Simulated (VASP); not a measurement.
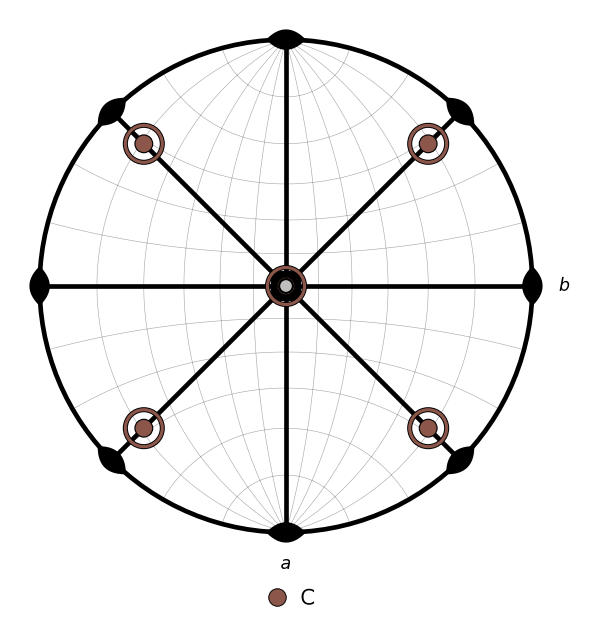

Crystal: SrC2, an entry of the Crystallography Open Database, as set up for an electronic-structure calculation. Directions from one strontium atom at (0, 0, 0) to its bonded neighbours, in stereographic projection down c (filled: above the plane of the page or in it, open: below). Symmetry computed with spglib at a tolerance of 0.002 Å; standard conventional cell.

Neighbours are counted up to 3.31 Å for C. The symmetry elements of the site are drawn in: heavy lines are mirror planes (a heavy rim: a mirror in the plane of the page); lens, triangle, square and hexagon are 2-, 3-, 4- and 6-fold axes, a lens in an open square is −4, a triangle in an open hexagon −6; thin dashed diameters join the ends of axes that lie in the page; a small open circle marks inversion.

```cif
data_structure
_symmetry_space_group_name_H-M 'P 1'
_symmetry_Int_Tables_number 1
_cell_length_a 4.1143
_cell_length_b 4.1143
_cell_length_c 6.7660
_cell_angle_alpha 90.000
_cell_angle_beta 90.000
_cell_angle_gamma 90.000
_cell_volume 114.53
loop_
_atom_site_label
_atom_site_type_symbol
_atom_site_fract_x
_atom_site_fract_y
_atom_site_fract_z
_atom_site_occupancy
Sr1 Sr 0.00000 0.00000 0.00000 1
C1 C 0.50000 0.50000 0.08800 1
C2 C 0.00000 0.00000 0.41200 1
Sr2 Sr 0.50000 0.50000 0.50000 1
C3 C 0.00000 0.00000 0.58800 1
C4 C 0.50000 0.50000 0.91200 1
```

How many neighbours are there, and at what angles?

Answer. 10: 2 C at 2.79 Å, 8 C at 2.97 Å. Angles between bonds: 23° (4×), 78° (8×), 88° (8×), 92° (8×), 102° (8×), 157° (4×), 180° (5×).

What is the site's symmetry in the crystal?

Answer. Point group 4/mmm (D4h), order 16: one fourfold axis, four twofold axes, five mirror planes, an inversion centre. In No. 139, I4/mmm this is Wyckoff position 2a.

Cost: the PBEsol single point behind this (3 atoms in its input) took 39 s on one MPI rank of Intel Xeon 6975P-C (Granite Rapids). Command: `mpirun -np 1 vasp_std > vasp.out`. The host was shared, so the time is rough.
